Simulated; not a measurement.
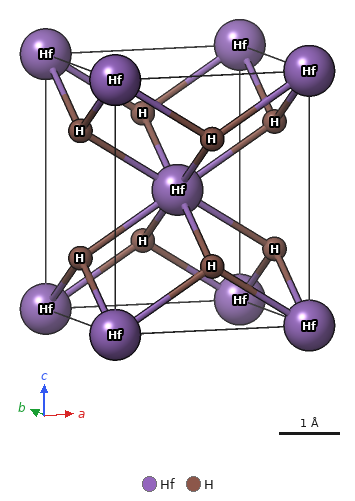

Lattice vibrations of crystalline HfH2, space group I4/mmm (No. 139), at the zone centre. The picture is a ball-and-stick view of the conventional cell (2 times the calculation's cell), seen from a free direction. Lengths and directions refer to the drawn axes.

Computed with DFT PBE, scalar-relativistic, plane waves, PAW. Settings: plane-wave cutoff 420 eV; k-point mesh 16 × 16 × 16; occupations fermi dirac; smearing width 0.15 eV; no spin polarisation.

The frequencies depend somewhat on the k-mesh and the smearing.

### Give the spectrum at this point.

The calculation's cell holds 3 atoms, so there are 6 optical modes, in 4 levels. The optical modes span E_u + A₂u + E_g + B₁g. No level is unstable.

```tsv
level	symmetry	frequency (cm⁻¹)	activity
1	E_u	1025	infrared-active
2	A₂u	1106	infrared-active
3	E_g	1214	Raman-active
4	B₁g	1341	Raman-active
```

In this calculation the crystal has no gap, so free carriers would screen its infrared response.

The displacement patterns (one member of each degenerate set):

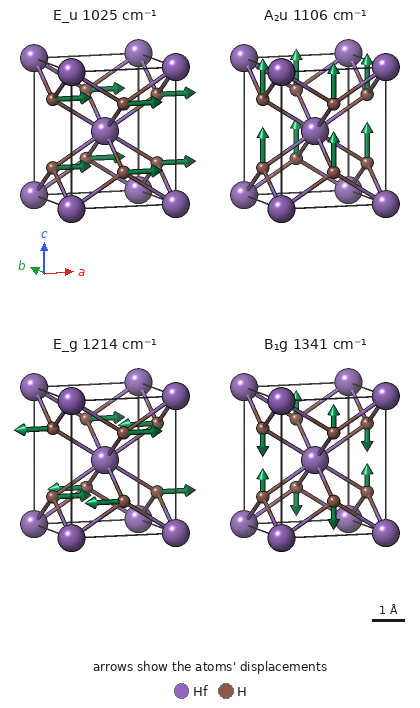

The PBE phonon run behind this took 68 s of wall time on one thread (processor not recorded). The program was a development build.
